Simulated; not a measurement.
Given this structure:

```cif
data_structure
_symmetry_space_group_name_H-M 'P 1'
_symmetry_Int_Tables_number 1
_cell_length_a 3.4632
_cell_length_b 3.4632
_cell_length_c 3.4632
_cell_angle_alpha 90.000
_cell_angle_beta 90.000
_cell_angle_gamma 90.000
_cell_volume 41.53
loop_
_atom_site_label
_atom_site_type_symbol
_atom_site_fract_x
_atom_site_fract_y
_atom_site_fract_z
_atom_site_occupancy
Ni1 Ni 0.00000 0.00000 0.00000 1
Ni2 Ni 0.00000 0.50000 0.50000 1
Ni3 Ni 0.50000 0.00000 0.50000 1
Ni4 Ni 0.50000 0.50000 0.00000 1
```

Give a crystallographic description of this input.

The element is nickel. The lattice is face-centred cubic and the space group Fm-3m (No. 225). The arrangement is known as face-centred cubic (Cu type). The cell holds four atoms. Each Ni atom is coordinated by twelve Ni in a cuboctahedral arrangement at 2.45 Å. The bonds build a three-dimensional framework.

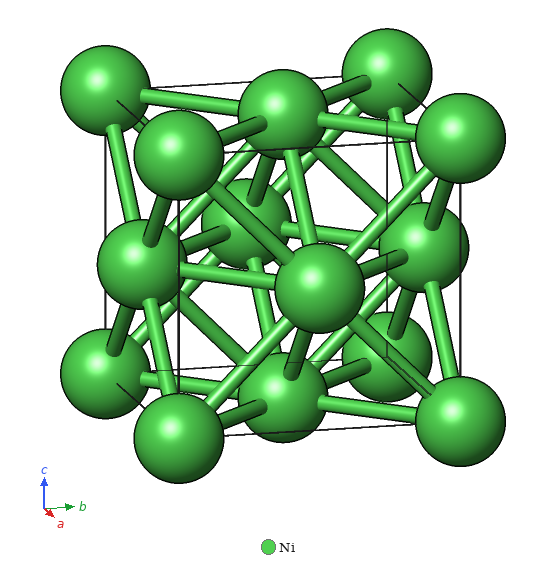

View slightly off an axis, drawn as a ball-and-stick model. Lines trace the edges of the conventional unit cell.

The initial geometry was a structure based on an entry of the Crystallography Open Database. Earlier steps of the study, as a rule a relaxation of our own, may have changed the cell and positions, so they can lie some per cent off the listed ones. A calculation with the program used it as input.

The PBEsol single point behind this took 16 s on 2 threads of Arm Neoverse V2, with a peak memory of 0.56 GiB. Command: `dft run input.yaml --threads 2 --pin off --max-ram 5120MiB --backend cpu --events-out ev --progress --plain --runs-dir out`. The host was shared, so the time is rough. The program was a development build.
